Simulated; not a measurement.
Start from this file.

```xyz
11
Lattice="2.8363 0.0000 0.0000 -1.4181 2.4563 0.0000 0.0000 0.0000 38.7443" Properties=species:S:1:pos:R:3 pbc="T T T"
Al    0.0000    1.6375    8.5959
Al    1.4181    2.4563   10.9264
Al    1.4181    0.8188   13.2570
Al    1.4181    2.4563   15.5875
Al    0.0000    1.6375   17.8988
Al    1.4181    2.4563   20.2116
Al    1.4181    0.8188   22.5505
Al    1.4181    2.4563   24.8796
Al    0.0000    1.6375   27.1532
C     0.0000    1.6375   29.0511
H     0.0000    1.6375   30.1484
```

Give a crystallographic description of this input.

Answer. The stoichiometry is Al₉HC. The cell has 11 atoms, namely 9 Al, 1 H, 1 C. The neighbours of C is one Al and one H in a nearly linear arrangement (1.90 Å to Al, 1.10 Å to H). H is linked to one C at 1.10 Å. The bonds build Al9HC layers parallel to (001).

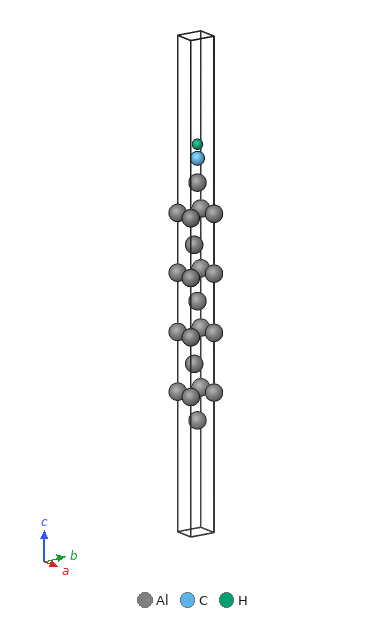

The structure above is drawn in spheres-only style and viewed slightly off an axis. The lines enclose the simulation cell; boundary atoms appear with their images. Colours: aluminium grey, hydrogen teal, carbon blue.

Origin of the cell: a structure listed in the Materials Project, from which, or from its relaxed cell, a slab was cut and an adsorbate added. The atoms were relaxed in a fixed cell with the program, DFT PBEsol, scalar-relativistic, plane waves, PAW, but for four held in place.

Timing: the PBEsol relaxation behind this (11 atoms in its input) took 42 s of wall time on one thread of Intel Xeon 6975P-C (Granite Rapids), with a peak memory of 0.54 GiB. The command was `dft run input.yaml --threads 1 --pin off --max-ram 2560MiB --backend cpu --events-out ev --progress --plain --runs-dir out`. The host was shared with other jobs. The program was a development build.
